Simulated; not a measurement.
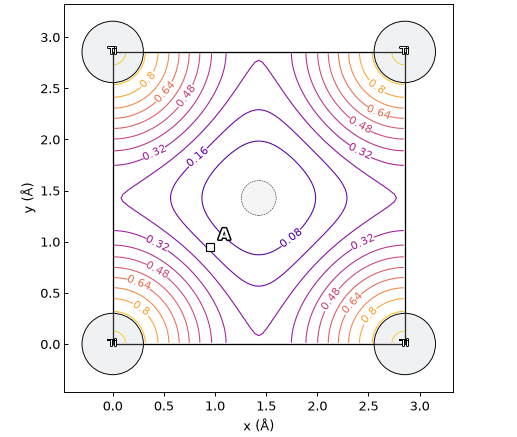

Br on a Ti(100) slab cut from the Fm-3m phase, its upper half relaxed before the scan (12 atoms of substrate and one adsorbate in a 2 × 2 cell). Br is moved over the surface cell at a fixed height above a rigid substrate; the origin of the map has the adsorbate above Ti9; the height is held at 2.20 Å. Places are given modulo a cell vector. The map is drawn in real space over the plane of the surface. Grid: 6 × 6 points; 10 points were computed and 26 follow by symmetry. Places are given in fractions of the 1 × 1 surface cell. All energies are given in eV relative to the lowest grid point. The runs have no spin polarisation, so an open-shell adsorbate far from the surface lies too high. At a fixed height the lowest place need not be the adsorption site. All numbers below come from DFT PBE+D3(BJ), scalar-relativistic, plane waves, PAW. Settings: cutoff 420 eV, k-mesh 5×5×1, gaussian smearing 0.1 eV, no spin polarisation.

Drawn: contour lines labelled in eV, labelled circles for the atoms of the top layer and small ones for the second layer, the outline of one cell of the plane, the point A. Between grid points the surface is interpolated.

Which way does the force act at A, and how strong is it?

A, at (2/6, 2/6) of the cell vectors, is not a stationary point. The computed force is 0.46 eV/Å in the plane, pointing up and right in the picture (components 0.33 and 0.33 eV/Å).

PAW datasets: the set soft_1.

Time and hardware: the run behind this (13 atoms in its input) took 15 min of wall time on 2 threads of Intel Xeon at 2.5 GHz (Skylake/Cascade Lake). The command was `dft run input.yaml --threads 2 --pin off --max-ram 6144MiB --backend cpu --events-out ev --progress --plain --runs-dir out`. The host was shared, so the time is rough. The program was a development build.
